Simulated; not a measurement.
# Single-point calculation of TiO (part 3 of 3)

The same run, continued: TiO (P-62m, 6 atoms in the cell); DFT r2SCAN+U, scalar-relativistic, plane waves, PAW, Ueff = 4 eV on Ti d, spin-polarised; cutoff 500 eV, 6×6×6 k-mesh, Gaussian smearing of 0.1 eV, collinear spins. The structure derives from a Materials Project entry.

Geometry of the input (Å; fractional positions):
```
4.9891  0.0000  0.0000
-2.4945  4.3207  0.0000
0.0000  0.0000  2.8733
Ti 0.6667  0.3333  0.5000
Ti 0.3333  0.6667  0.5000
Ti 0.0000  0.0000  0.0000
O  0.6056  0.6056  0.0000
O  0.3944  0.0000  0.0000
O  0.0000  0.3944  0.0000
```

## Output, continued
```
SCF iter  41: F=-9216.584490 eV  HF=-9216.584490 eV  |F-HF|=1.24e-10  |Δ(HF+E_count)|=  3.22e-10  Δρ=2.05e-7 (↑1.61e-7 ↓2.05e-7)  dr2=2.05e-11  dr2_τ=1.56e-12  dr2_m=3.79e-12  M=-0.000 μB ∫|m|=0.000 μB  ethr=1.00e-12  ⟨swp⟩=1.0  Hψ=5510  notcnv=0
the SCF closed 0.66 meV above the free energy of iteration 15 of the SCF that came to this state, or of a state that it met there and left: the closed state is not the lowest of this functional
WARN: the starting moments were not kept: the SCF closed with an absolute magnetisation of 4.8e-5 μB, where they sum to 3 μB in size (3 sites). That is at most 0.1 of that sum. Measured as dr2_m measures the in/out step, that magnetisation stands 3.6e-10 eV from none, at or under the dr2_threshold of 1.0e-7 eV: it is no larger than a step whose dr2_m would equal this threshold. The system may hold no moment; this SCF shows only that its start led to no more than that. To try another start: raise the starting moments (crystal.atoms[].spin, magnetization.per_species, magnetization.initial_magnetization, or on a non-collinear deck that types none of these the spinor_matrix: blocks that start its atoms; where the total moment is fixed, keep their sum and leave initial_magnetization as it is; typed ones take the place of any that the run laid by itself, positive ones on a crystal's lanthanoids without a Hubbard term where scf.initial_density.shell_occupations: [] is typed) or, if the notice of its spin-set hold's release reads "site moments contracting" or "site moments show no strong build", lengthen the hold (scf.mixing.spin_hold: { on: { confirm: 4 } }). Each may lead to a state that holds a moment. A second SCF, from the converged charge density, with the starting moments and any scf.initial_density.shell_occupations laid on it anew, would have followed, and was not run: the deck does not ask for one (magnetization.retry_lost_moments is false, the default). To let it run, set magnetization.retry_lost_moments: true and run the deck again, where that key's refused combinations let it; where memory then withholds it, that run's warning says so.
SCF 1 converged in 41 iterations: F = -9216.584490 eV  dr2 = 2.05e-11
  greatest PAW one-centre occupation: 1.002 electrons in one spin orbital (limit 2), on the Ti atom at site 1 (counted from 0), in its partial waves of l = 1
```

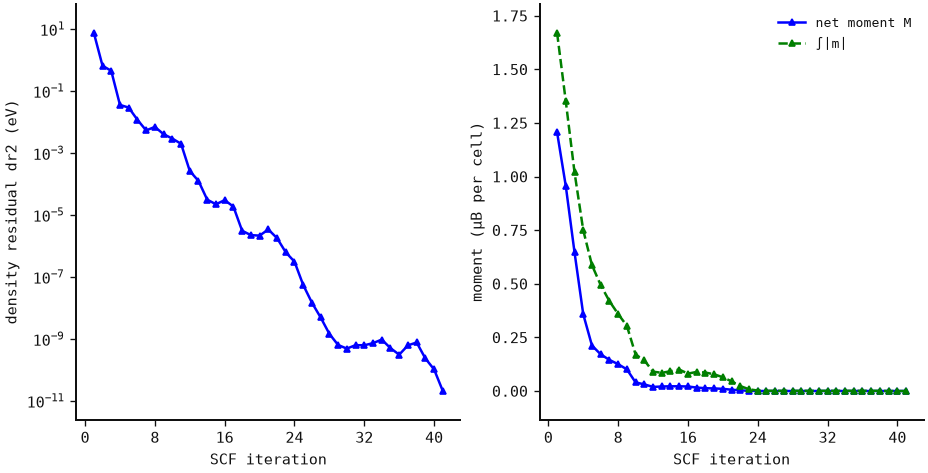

Convergence of the self-consistent field: density residual dr2 and magnetic moment against the SCF iteration. The residual comes down, with one marked jump up, by a factor of about 2, at step 37. The net moment goes from 1.2 to 0.0 μB per cell, and ∫|m| falls to zero.

```
this state was not tested for a lower state beside it, because the mixer in use, unlike msr1, does not test its closes by its own steps (another_mixer; see scf.mixing.algorithm and scf.lower_state_search)
SCF converged after 41 iterations
Magnetization: -0.0000 μB (27.0000 up, 27.0000 down)
Absolute magnetization: 0.0001 μB (∫|ρ↑−ρ↓|, with the PAW one-centre terms)
Spin contamination: 0.0000 ħ² per cell (⟨S²⟩ above its minimum at these occupations)
Per-site moments (μB) at R_I (Å): [(4.731018638461421e-6, 0.8667985001749767), (4.731018638577633e-6, 0.8667985001749766), (-1.291160689383253e-5, 0.8117585736574755), (-3.7329014152991674e-8, 0.8117585736574755), (-3.732901417011152e-8, 0.8117585736574756), (-3.732901427348267e-8, 0.8117585736574755)]
Free energy (F): -9216.584490 eV
Harris-Foulkes:  -9216.584490 eV  (|F-HF|=1.24e-10)
Internal energy: -9216.580995 eV  (E = F + TS)
E sigma→0 (E₀):  -9216.582742 eV
Entropy (-TS):   -0.003496 eV (-0.583 meV/atom)
Fermi energy:    16.427400 eV
--- Per-component energies (eV) ---
  E_band       = -413.962918
  E_kinetic    = 1358.459705
  E_local      = -3000.087056  (includes V_loc(G=0)·N_el)
  E_nonlocal   = 160.876557
  E_hartree    = 1192.541700
  E_xc         = -504.697830
  E_vxc        = -722.463250  (∫ρ·V_xc dr)
  E_hubbard    = 11.037601  (on-site DFT+U / exact-exchange correction)
  E_vhub       = 6.122745  (the Hubbard potential's part of the band-sum identity)
  E_paw        = -3649.500739  (= ΣΔE_a)
  E_vpaw       = -649.167810  (= ΣTr[D̂ρ^β])
  E_aug_tail   = 0.003331  (compensation charges beyond the density's cutoff)
  E_vtau       = 47.209401  (kinetic-family band-sum trace: ∫τ·v_τ [+ j·A + Jᵃ·Aᵃ] dr)
  E_ewald      = -4784.358070
  E_core_change = -0.856194  (= ΣΔE_core)
  E_smearing   = -0.003496  (= −TS)
  E_closure    = -0.000000  (closes the sum)
  Σ components = -9216.584490   (vs F -9216.584490, Δ=0.00e0)
--- Forces (eV/Å), atoms counted from 1 ---
  atom   1  Ti    -0.00000000     0.00000000     0.00000000
  atom   2  Ti     0.00000000    -0.00000000     0.00000000
  atom   3  Ti    -0.00000000    -0.00000000     0.00000000
  atom   4  O      0.06908597     0.11966041     0.00000000
  atom   5  O     -0.13817194     0.00000000     0.00000000
  atom   6  O      0.06908597    -0.11966041     0.00000000
  max |Σ_I F_I| component: 1.39e-17 eV/Å
--- Stress (GPa, compression-positive) ---
        5.062378      -0.000000       0.000000
       -0.000000       5.062378       0.000000
        0.000000       0.000000       5.870452
  P = ⅓ Tr σ = 5.3317 GPa (53.317 kbar)
--- Band table (eV; the first three rows and the last of 56) ---
  k-point 0 ↑: bands = ["-44.8798", "-44.7973", "-44.6799", "-20.3314", "-20.3314", "-20.1473", "-20.1473", "-19.8823", "-19.8823", "-19.8305", "-19.7399", "-19.3834", "-7.0517", "-5.4562", "-5.4562", "6.6965", "8.3252", "8.3252", "9.4088", "9.5821", "9.5821", "10.2870", "10.2870", "10.4710", "12.4300", "15.2115", "15.9459", "15.9459", "17.3073", "17.5300", "17.5300", "17.6409", "17.6409", "18.2525", "18.9391"]
  k-point 1 ↑: bands = ["-44.8650", "-44.7853", "-44.6699", "-20.2950", "-20.2950", "-20.1245", "-20.1245", "-19.9823", "-19.8833", "-19.8833", "-19.8552", "-19.4870", "-6.7850", "-5.4799", "-5.4799", "7.1464", "8.2414", "8.2414", "9.1348", "9.2729", "9.2729", "9.6789", "10.2372", "10.2372", "13.6949", "15.6647", "15.6647", "15.8301", "17.4952", "17.6362", "17.6362", "17.7793", "17.7793", "18.7083", "18.9340"]
  k-point 2 ↑: bands = ["-44.8344", "-44.7609", "-44.6486", "-20.2753", "-20.2208", "-20.2208", "-20.0809", "-20.0763", "-20.0763", "-19.8908", "-19.8908", "-19.6902", "-6.2351", "-5.5364", "-5.5364", "7.5586", "8.0456", "8.0456", "8.0952", "8.6692", "8.6692", "10.0247", "10.3001", "10.3001", "15.0546", "15.0546", "15.6555", "17.4523", "17.8399", "17.8399", "17.9089", "17.9524", "17.9524", "18.6351", "18.6351"]
  k-point 27 ↓: bands = ["-44.7807", "-44.7807", "-44.6318", "-20.3526", "-20.3526", "-20.2389", "-20.0428", "-20.0428", "-19.9982", "-19.9982", "-19.8658", "-19.7680", "-5.7617", "-5.6174", "-5.6174", "7.6421", "7.6421", "8.1543", "8.1543", "8.2868", "8.4982", "9.4248", "10.3807", "10.3807", "14.9634", "15.1801", "15.1801", "17.5545", "17.5545", "18.1998", "18.5063", "18.5063", "18.5428", "18.5428", "18.7614"]
Occupation matrices written to [file]
--- Löwdin populations: 6 sites ---
  site symbol       q [e]    m [muB]
     0     Ti     11.0772     0.0000
     1     Ti     11.0772     0.0000
     2     Ti     11.2395    -0.0000
     3      O      6.7573     0.0000
     4      O      6.7573     0.0000
     5      O      6.7573     0.0000
  spilling = 0.006190 (of n_electrons = 54.000000)
```

## File populations.tsv
```
# site	symbol	l	j	q_up	q_dn
# orbitals = lowdin
# n_electrons = 54.000000
# spilling = 0.006190
# projection_atom_Ti: [Ne] 3s2 3p6 3d2 4s2
# projection_atom_O: [He] 2s2 2p4
0	Ti	0_3S	-	0.959014	0.959014
0	Ti	0_4S	-	0.251181	0.251180
0	Ti	1_3P	-	2.994827	2.994827
0	Ti	2_3D	-	1.333560	1.333552
1	Ti	0_3S	-	0.959014	0.959014
1	Ti	0_4S	-	0.251181	0.251180
1	Ti	1_3P	-	2.994827	2.994827
1	Ti	2_3D	-	1.333560	1.333552
2	Ti	0_3S	-	0.964029	0.964029
2	Ti	0_4S	-	0.318728	0.318729
2	Ti	1_3P	-	2.994143	2.994143
2	Ti	2_3D	-	1.342836	1.342857
3	O	0_2S	-	0.864880	0.864880
3	O	1_2P	-	2.513773	2.513773
4	O	0_2S	-	0.864880	0.864880
4	O	1_2P	-	2.513773	2.513773
5	O	0_2S	-	0.864880	0.864880
5	O	1_2P	-	2.513773	2.513773
```

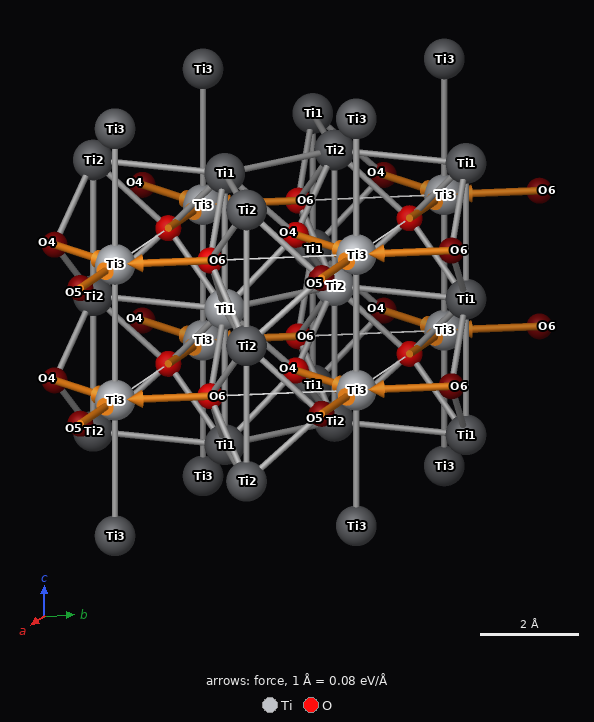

Forces on the atoms as orange arrows (ball-and-stick view of the cell of the calculation, seen slightly off an axis; neighbours outside the cell are drawn fainter; atoms are numbered from 1 in the order of the input). The largest act on all 3 O atoms (0.14 eV/Å). The geometry is not a stationary point of this energy.

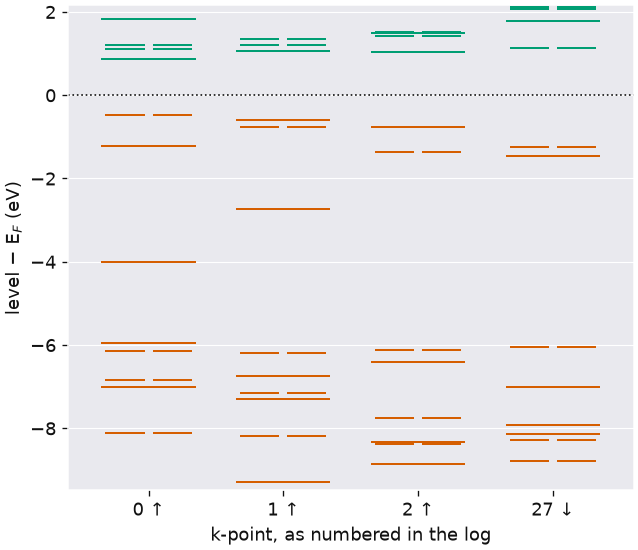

Kohn–Sham levels near the Fermi level (dotted) at the few k-points that the log prints; levels within 0.02 eV of each other stand side by side. The system is metallic on the full mesh.

## Key numbers

| quantity | value |
| --- | --- |
| outcome | converged |
| space group (tolerance 0.01 Å) | P-62m (189) |
| electrons treated | 54 |
| free energy | −9216.5845 eV |
| Fermi energy | 16.427 eV |
| gap on the k-point mesh | none (metallic) |
| net moment of the cell | 0.00 μB |
| integrated absolute moment | 0.00 μB |
| pressure | 5.33 GPa |
| largest force (length of the vector) | 0.138 eV/Å |
| hardware | 2 threads of Arm Neoverse V1, 24 GiB of memory available, shared host |
| wall time | 80 s (CPU time 2.6 min) |
| peak memory | 0.6 GiB |

## Notes

The electronic state found may not be the lowest one. Notes on the run: starting moments were lost or changed; no lower state was ruled out. The cell is under a pressure of 5.3 GPa at this level, so it is not at its volume of zero pressure.
